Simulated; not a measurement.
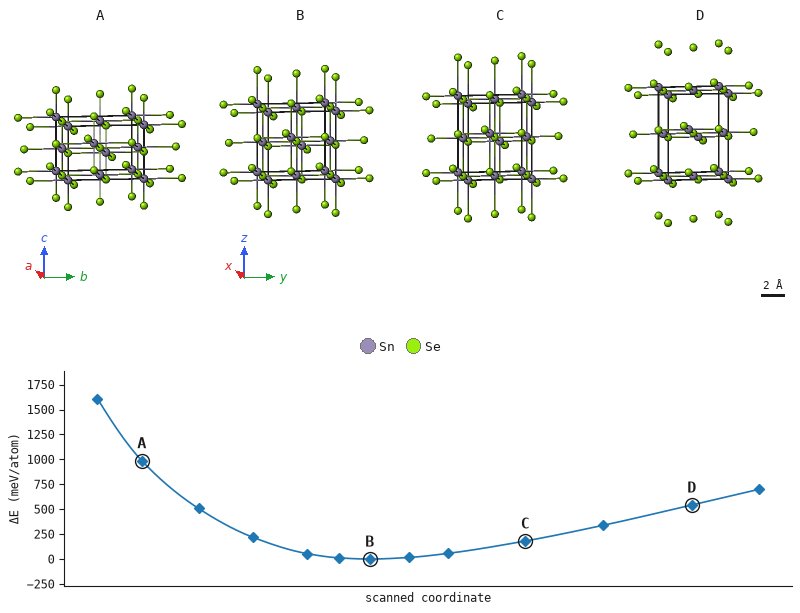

Frames of a one-coordinate scan of crystalline SnSe (Fm-3m). x, y and z are the Cartesian axes of the input. Style: ball-and-stick. Shown: the conventional cell (4 times the calculation's cell), along the a axis, with a slight tilt. Lengths and directions refer to the drawn axes.

Method: DFT r2SCAN, scalar-relativistic, plane waves, PAW. Settings: plane-wave cutoff 500 eV; k-point mesh 12 × 12 × 12; occupations gaussian; smearing width 0.05 eV; no spin polarisation. Energies (free energies at the smearing named) are counted from the cell as listed in its source, which wasn't relaxed.

### What is being scanned?

The ratio of the cell's length along z to its lengths across, counted as 1 for the reference, is changed at fixed volume (a tetragonal or Bain path), with the atoms kept at their fractional coordinates. In the frames the relative ratio is 0.707 (A), 1.00 (B), 1.20 (C), 1.414 (D). Of the computed points the lowest is at the relative ratio 1.00, 0 meV/atom. The end points stand at 1610 meV/atom (0.65) and 699 meV/atom (1.50). The distortion takes the space group from Fm-3m to I4/mmm. At the relative ratio 1.50 the cell of the drawing goes a 6.020 → 5.259 Å, b 6.020 → 5.259 Å, c 6.020 → 7.888 Å. The band gap on the mesh, 0.37 eV in the reference, closes at 0.65, 0.707, 0.78, 0.85, 1.20, 1.30, 1.414, 1.50.

Timing: 13 of the runs behind this (r2SCAN single point; inputs of 2 atoms) took 7.8 to 25 s of wall time each (median 16 s), on one thread of virtual AMD Turin (Zen 5). Launch command: `dft run input.yaml --threads 1 --pin off --max-ram 2560MiB --backend cpu --events-out ev --progress --plain --runs-dir out`. The hosts were shared, and the program was a development build.
